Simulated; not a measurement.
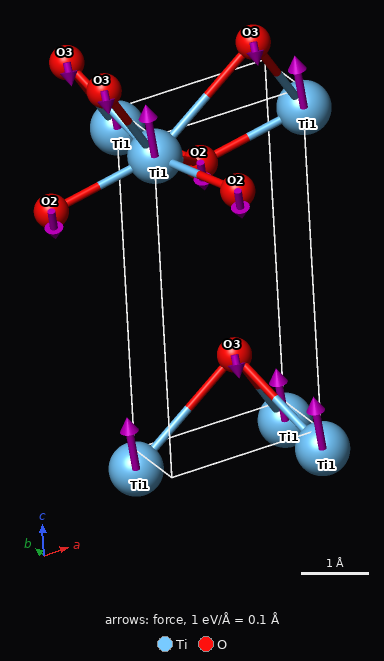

Starting geometry of a crystal of TiO2 (set up in P1) with the computed forces as purple arrows. The picture is a ball-and-stick view of the cell of the calculation, reduced to other axes, seen slightly off an axis. Lengths and directions refer to the drawn axes.

Case: all Ti atoms moved 0.5 Å in one direction; relaxed back.

Method: DFT PBE+U+D3(BJ), scalar-relativistic, plane waves, PAW. Settings: plane-wave cutoff 420 eV; k-point mesh 12 × 12 × 12; occupations gaussian; smearing width 0.05 eV; U Ti 4.0 eV; no spin polarisation; cell and atoms relaxed; force threshold 0.01 eV/Å; at most 80 steps.

Is this structure relaxed? If not, where do the atoms go?

Answer. It isn't relaxed: the largest force vector, on Ti1, is 9.10 eV/Å. The final displacements follow the starting forces only in part (cosine between the two patterns 0.49). O3 moves most relative to the cell: 0.45 Å roughly along [−1 2 0]. By element the largest moves are O 0.45 Å, Ti 0.35 Å. Cell: a = b 3.008 → 3.018 Å (+0.3 %), c 5.186 → 4.716 Å (−9.1 %), α 73.1° → 89.9°, β 73.1° → 71.3°. Volume −9.7 %. Near-neighbour distances that change, for instance: Ti1–O3 2.348 → 1.982 Å, Ti1–O2 1.684 → 1.982 Å, Ti1–O3 (another image) 2.265 → 1.982 Å, Ti1–O2 (another image) 1.793 → 1.982 Å. Among the angles between lasting bonds that change: O2–Ti1–O3 152.2° → 180.0°, O2–Ti1–O3 154.7° → 180.0°, O2–Ti1–O3 158.3° → 180.0°. The space group (tolerance 0.01 Å) goes from P1 (No. 1) to R-3m (No. 166). The energy falls by 820 meV per atom in 16 accepted moves (22 points after the start). Largest force component: 8.6 eV/Å at the start, 0.0025 eV/Å at the end. The pressure goes from 14.78 to −0.01 GPa. The line search rejected the trial steps at points 8, 12 of the run, counted from 0. At 4 points the geometry stayed and the basis and grid were re-selected for the new cell (energy shift of 7.9 meV per atom at most each time). Cost: 14 min on 2 threads of Arm Neoverse V1 (shared host), peak memory 1.1 GiB.
